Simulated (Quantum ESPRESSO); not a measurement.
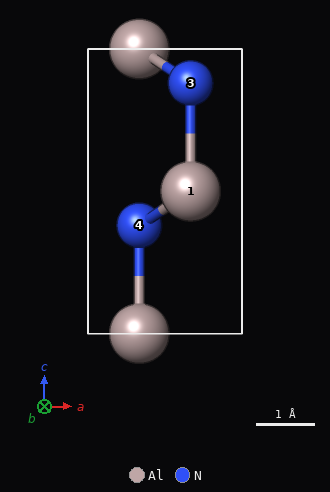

*The structure as given in the input (ball-and-stick view of the cell of the calculation, along the b axis; atoms are numbered from 1 in the order of the input).*

Near neighbours in the crystal (not all of them lie inside the picture): Al has 4 N at 1.89 Å; N has 4 Al at 1.89 Å.

**Band-structure run of AlN**

- system: AlN (P6₃mc, 4 atoms in the cell)
- method: Kohn-Sham DFT of a periodic cell, r2SCAN, SG15 PBE 1.2, no spin polarisation (Quantum ESPRESSO 7.5)

The structure derives from an entry of the Crystallography Open Database.

### What the program printed
```
This program is part of the open-source Quantum ESPRESSO suite
     for quantum simulation of materials; please cite
         "P. Giannozzi et al., J. Phys.:Condens. Matter 21 395502 (2009);
         "P. Giannozzi et al., J. Phys.:Condens. Matter 29 465901 (2017);
         "P. Giannozzi et al., J. Chem. Phys. 152 154105 (2020);
          URL
     in publications or presentations arising from this work. More details at

     IMPORTANT: XC functional enforced from input :
     Exchange-correlation= R2SCAN
                           (   0   0   0   0   0 497 498)
     Any further DFT definition will be discarded
     Please, verify this is what you really want

     K-points division:     npool     =       4
     Subspace diagonalization in iterative solution of the eigenvalue problem:
     a serial algorithm will be used

     G-vector sticks info
     --------------------
     sticks:   dense  smooth     PW     G-vecs:    dense   smooth      PW
     Sum         847     847    253                31467    31467    5503

     Using Slab Decomposition

     bravais-lattice index     =            0
     lattice parameter (alat)  =       8.0000  a.u.
     unit-cell volume          =     282.0993 (a.u.)^3
     number of atoms/cell      =            4
     number of atomic types    =            2
     number of electrons       =        32.00
     number of Kohn-Sham states=           24
     kinetic-energy cutoff     =      88.0000  Ry
     charge density cutoff     =     352.0000  Ry
     scf convergence threshold =      1.0E-08
     mixing beta               =       0.5000
     number of iterations used =            8  plain     mixing
     Exchange-correlation= R2SCAN
                           (   0   0   0   0   0 497 498)

     celldm(1)=   8.000000  celldm(2)=   0.000000  celldm(3)=   0.000000
     celldm(4)=   0.000000  celldm(5)=   0.000000  celldm(6)=   0.000000

     crystal axes: (cart. coord. in units of alat)
               a(1) = (   0.735340   0.000000   0.000000 )
               a(2) = (  -0.367670   0.636823   0.000000 )
               a(3) = (   0.000000   0.000000   1.176591 )

     reciprocal axes: (cart. coord. in units 2 pi/alat)
               b(1) = (  1.359916  0.785148 -0.000000 )
               b(2) = (  0.000000  1.570295  0.000000 )
               b(3) = (  0.000000 -0.000000  0.849913 )

     PseudoPot. # 1 for Al read from file:
     Al_ONCV_PBE-1.2.upf
     Pseudo is Norm-conserving, Zval = 11.0
     Generated using ONCVPSP code by D. R. Hamann
     Using radial grid of  602 points,  4 beta functions with:
                l(1) =   0
                l(2) =   0
                l(3) =   1
                l(4) =   1

     PseudoPot. # 2 for N  read from file:
     N_ONCV_PBE-1.2.upf
     Pseudo is Norm-conserving, Zval =  5.0
     Generated using ONCVPSP code by D. R. Hamann
     Using radial grid of  602 points,  4 beta functions with:
                l(1) =   0
                l(2) =   0
                l(3) =   1
                l(4) =   1

     atomic species   valence    mass     pseudopotential
     Al               11.00    26.98150     Al( 1.00)
     N                 5.00    14.00700     N ( 1.00)

     No symmetry found

   Cartesian axes

     site n.     atom                  positions (alat units)
         1        Al     tau(   1) = (   0.3676698   0.2122743   0.5882954  )
         2        Al     tau(   2) = (  -0.0000000   0.4245486   0.0000000  )
         3        N      tau(   3) = (   0.3676698   0.2122743   1.0353998  )
         4        N      tau(   4) = (  -0.0000000   0.4245486   0.4471045  )

     number of k points=   132  Fermi-Dirac smearing, width (Ry)=  0.0037

     Number of k-points >= 100: set verbosity='high' to print them.

     Dense  grid:    31467 G-vectors     FFT dimensions: (  36,  36,  60)

     WARNING: libxc functional with ID  497 depends
      on external parameters: check the user_guide of
      QE if you need to modify them or to check their
      default values.

     WARNING: libxc functional with ID  498 depends
      on external parameters: check the user_guide of
      QE if you need to modify them or to check their
      default values.

     Initial potential from superposition of free atoms

     starting charge      31.8318, renormalised to      32.0000
     Starting wfcs are random

     Self-consistent Calculation

     iteration #  1     ecut=    88.00 Ry     beta= 0.50
     Davidson diagonalization with overlap
     ethr =  1.00E-02,  avg # of iterations =  8.7

     total energy              =    -316.93711732 Ry
     estimated scf accuracy    <      80.29371577 Ry

     iteration #  2     ecut=    88.00 Ry     beta= 0.50
     Davidson diagonalization with overlap
     ethr =  1.00E-02,  avg # of iterations =  1.0

     total energy              =    -317.22173230 Ry
     estimated scf accuracy    <      15.72170846 Ry

     iteration #  3     ecut=    88.00 Ry     beta= 0.50
     Davidson diagonalization with overlap
     ethr =  1.00E-02,  avg # of iterations =  1.0

     total energy              =    -317.23932989 Ry
     estimated scf accuracy    <       0.50283825 Ry

     iteration #  4     ecut=    88.00 Ry     beta= 0.50
     Davidson diagonalization with overlap
     ethr =  1.57E-03,  avg # of iterations =  1.0

     total energy              =    -317.24306809 Ry
     estimated scf accuracy    <       0.00363266 Ry

     iteration #  5     ecut=    88.00 Ry     beta= 0.50
     Davidson diagonalization with overlap
     ethr =  1.14E-05,  avg # of iterations =  5.1

     total energy              =    -317.24319202 Ry
     estimated scf accuracy    <       0.00007859 Ry

     iteration #  6     ecut=    88.00 Ry     beta= 0.50
     Davidson diagonalization with overlap
     ethr =  2.46E-07,  avg # of iterations =  2.3

     total energy              =    -317.24320061 Ry
     estimated scf accuracy    <       0.00006587 Ry

     iteration #  7     ecut=    88.00 Ry     beta= 0.50
     Davidson diagonalization with overlap
     ethr =  2.06E-07,  avg # of iterations =  1.0

     total energy              =    -317.24320148 Ry
     estimated scf accuracy    <       0.00002794 Ry

     iteration #  8     ecut=    88.00 Ry     beta= 0.50
     Davidson diagonalization with overlap
     ethr =  8.73E-08,  avg # of iterations =  1.0

     total energy              =    -317.24320167 Ry
     estimated scf accuracy    <       0.00000120 Ry

     iteration #  9     ecut=    88.00 Ry     beta= 0.50
     Davidson diagonalization with overlap
     ethr =  3.74E-09,  avg # of iterations =  1.0

     End of self-consistent calculation

     Number of k-points >= 100: set verbosity='high' to print the bands.

     the Fermi energy is    11.0679 ev

!    total energy              =    -317.24320169 Ry
     estimated scf accuracy    <          5.1E-09 Ry
     smearing contrib. (-TS)   =      -0.00000000 Ry
     internal energy E=F+TS    =    -317.24320169 Ry

     The total energy is F=E-TS. E is the sum of the following terms:
     one-electron contribution =    -170.21494239 Ry
     hartree contribution      =      78.31402725 Ry
     xc contribution           =     -42.22051442 Ry
     ewald contribution        =    -183.12177213 Ry

     convergence has been achieved in   9 iterations

     Forces acting on atoms (cartesian axes, Ry/au):

     atom    1 type  1   force =    -0.00000031   -0.00000043   -0.00574204
     atom    2 type  1   force =     0.00000012   -0.00000050   -0.00574768
     atom    3 type  2   force =    -0.00000012    0.00000099    0.00574427
     atom    4 type  2   force =     0.00000031   -0.00000007    0.00574545

     Total force =     0.011490     Total SCF correction =     0.000029

     Computing stress (Cartesian axis) and pressure

          total   stress  (Ry/bohr**3)                   (kbar)     P=        1.80
  -0.00001852   0.00000000   0.00000000           -2.72        0.00        0.00
   0.00000000  -0.00001851  -0.00000000            0.00       -2.72       -0.00
   0.00000000  -0.00000000   0.00007379            0.00       -0.00       10.85

=------------------------------------------------------------------------------=
   JOB DONE.
=------------------------------------------------------------------------------=
```

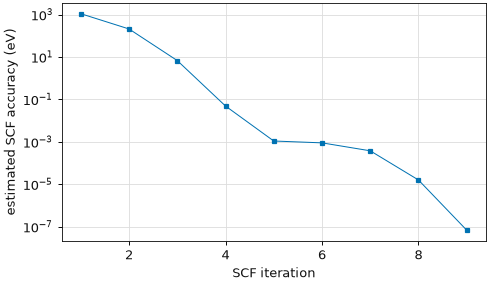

*Convergence of the self-consistent field: estimated SCF accuracy against the iteration.*

The field takes 9 iterations in all.

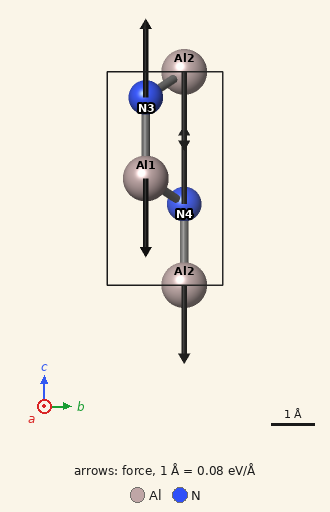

*Forces on the atoms as black arrows (ball-and-stick view of the cell of the calculation, along the a axis; atoms are numbered from 1 in the order of the input).*

The largest act on Al2 (0.15 eV/Å); N3, N4 (0.15 eV/Å); Al1 (0.15 eV/Å). The geometry is not a stationary point of this energy.

The run was set up as follows.

### Input
```
&CONTROL
  calculation = 'scf'
  prefix = 'pwscf'
  outdir = './tmp'
  pseudo_dir = './pseudo'
  tprnfor = .true.
  tstress = .true.
  disk_io = 'low'
/
&SYSTEM
  ibrav = 0
  celldm(1) = 8
  nat = 4
  ntyp = 2
  ecutwfc = 88
  nbnd = 24
  input_dft = 'r2scan'
  occupations = 'smearing'
  smearing = 'fd'
  degauss = 0.00367493
  nosym = .true.
/
&ELECTRONS
  conv_thr = 1d-08
  electron_maxstep = 120
  mixing_beta = 0.5
/
ATOMIC_SPECIES
Al    26.9815 Al_ONCV_PBE-1.2.upf
N     14.0070 N_ONCV_PBE-1.2.upf
CELL_PARAMETERS alat
  0.7353396782450   0.0000000000000   0.0000000000000
 -0.3676698391225   0.6368228417753   0.0000000000000
  0.0000000000000   0.0000000000000   1.1765907283451
ATOMIC_POSITIONS crystal
Al     0.6666666667    0.3333333333    0.5000000000
Al     0.3333333333    0.6666666667    0.0000000000
N      0.6666666667    0.3333333333    0.8800000000
N      0.3333333333    0.6666666667    0.3800000000
K_POINTS automatic
8 8 4 0 0 0
```

### File bands.in
```
&CONTROL
  calculation = 'bands'
  prefix = 'pwscf'
  outdir = './tmp'
  pseudo_dir = './pseudo'
  disk_io = 'low'
  verbosity = 'high'
/
&SYSTEM
  ibrav = 0
  celldm(1) = 8
  nat = 4
  ntyp = 2
  ecutwfc = 88
  nbnd = 24
  input_dft = 'r2scan'
  occupations = 'smearing'
  smearing = 'fd'
  degauss = 0.00367493
  nosym = .true.
/
&ELECTRONS
  conv_thr = 1d-08
  electron_maxstep = 120
  mixing_beta = 0.5
  diago_full_acc = .true.
  startingwfc = 'random'
/
ATOMIC_SPECIES
Al    26.9815 Al_ONCV_PBE-1.2.upf
N     14.0070 N_ONCV_PBE-1.2.upf
CELL_PARAMETERS alat
  0.7353396782450   0.0000000000000   0.0000000000000
 -0.3676698391225   0.6368228417753   0.0000000000000
  0.0000000000000   0.0000000000000   1.1765907283451
ATOMIC_POSITIONS crystal
Al     0.6666666667    0.3333333333    0.5000000000
Al     0.3333333333    0.6666666667    0.0000000000
N      0.6666666667    0.3333333333    0.8800000000
N      0.3333333333    0.6666666667    0.3800000000
K_POINTS crystal
60
 0.0000000000  0.0000000000  0.0000000000 1
 0.0714285714  0.0000000000  0.0000000000 1
 0.1428571429  0.0000000000  0.0000000000 1
 0.2142857143  0.0000000000  0.0000000000 1
 0.2857142857  0.0000000000  0.0000000000 1
 0.3571428571  0.0000000000  0.0000000000 1
 0.4285714286  0.0000000000  0.0000000000 1
 0.5000000000  0.0000000000  0.0000000000 1
 0.4583333333  0.0833333333  0.0000000000 1
 0.4166666667  0.1666666667  0.0000000000 1
 0.3750000000  0.2500000000  0.0000000000 1
 0.3333333333  0.3333333333  0.0000000000 1
 0.2962962963  0.2962962963  0.0000000000 1
 0.2592592593  0.2592592593  0.0000000000 1
 0.2222222222  0.2222222222  0.0000000000 1
 0.1851851852  0.1851851852  0.0000000000 1
 0.1481481481  0.1481481481  0.0000000000 1
 0.1111111111  0.1111111111  0.0000000000 1
 0.0740740741  0.0740740741  0.0000000000 1
 0.0370370370  0.0370370370  0.0000000000 1
 0.0000000000  0.0000000000  0.0000000000 1
 0.0000000000  0.0000000000  0.1250000000 1
 0.0000000000  0.0000000000  0.2500000000 1
 0.0000000000  0.0000000000  0.3750000000 1
 0.0000000000  0.0000000000  0.5000000000 1
 0.0625000000  0.0000000000  0.5000000000 1
 0.1250000000  0.0000000000  0.5000000000 1
 0.1875000000  0.0000000000  0.5000000000 1
 0.2500000000  0.0000000000  0.5000000000 1
 0.3125000000  0.0000000000  0.5000000000 1
 0.3750000000  0.0000000000  0.5000000000 1
 0.4375000000  0.0000000000  0.5000000000 1
 0.5000000000  0.0000000000  0.5000000000 1
 0.4666666667  0.0666666667  0.5000000000 1
 0.4333333333  0.1333333333  0.5000000000 1
 0.4000000000  0.2000000000  0.5000000000 1
 0.3666666667  0.2666666667  0.5000000000 1
 0.3333333333  0.3333333333  0.5000000000 1
 0.3030303030  0.3030303030  0.5000000000 1
 0.2727272727  0.2727272727  0.5000000000 1
 0.2424242424  0.2424242424  0.5000000000 1
 0.2121212121  0.2121212121  0.5000000000 1
 0.1818181818  0.1818181818  0.5000000000 1
 0.1515151515  0.1515151515  0.5000000000 1
 0.1212121212  0.1212121212  0.5000000000 1
 0.0909090909  0.0909090909  0.5000000000 1
 0.0606060606  0.0606060606  0.5000000000 1
 0.0303030303  0.0303030303  0.5000000000 1
 0.0000000000  0.0000000000  0.5000000000 1
 0.5000000000  0.0000000000  0.5000000000 1
 0.5000000000  0.0000000000  0.3750000000 1
 0.5000000000  0.0000000000  0.2500000000 1
 0.5000000000  0.0000000000  0.1250000000 1
 0.5000000000  0.0000000000  0.0000000000 1
 0.3333333333  0.3333333333  0.0000000000 1
 0.3333333333  0.3333333333  0.1000000000 1
 0.3333333333  0.3333333333  0.2000000000 1
 0.3333333333  0.3333333333  0.3000000000 1
 0.3333333333  0.3333333333  0.4000000000 1
 0.3333333333  0.3333333333  0.5000000000 1
```

Command:
```bash
OMP_NUM_THREADS=1 mpirun -n 4 pw.x -nk 4 -in pw.in > pw.out
OMP_NUM_THREADS=1 mpirun -n 4 pw.x -nk 4 -in bands.in > bands.out
```

### Results in brief

```csv
quantity,value
outcome,converged
space group (tolerance 0.01 Å),P6₃mc (186)
electrons treated,32
free energy,−4316.3136 eV
Fermi energy of the self-consistent step,11.068 eV
gap on the k-point mesh,4.71 eV
gap on the band path,4.71 eV
pressure,0.18 GPa
largest force (length of the vector),0.148 eV/Å
hardware,"4 threads of Intel Xeon (Granite Rapids), 32 GiB of memory available, shared host"
wall time,83 s (CPU time 5.5 min)
peak memory,0.52 GiB
```

Further notes kept with the run: potentials made for another functional. Points of doubt noted for this run: potentials made for another functional.
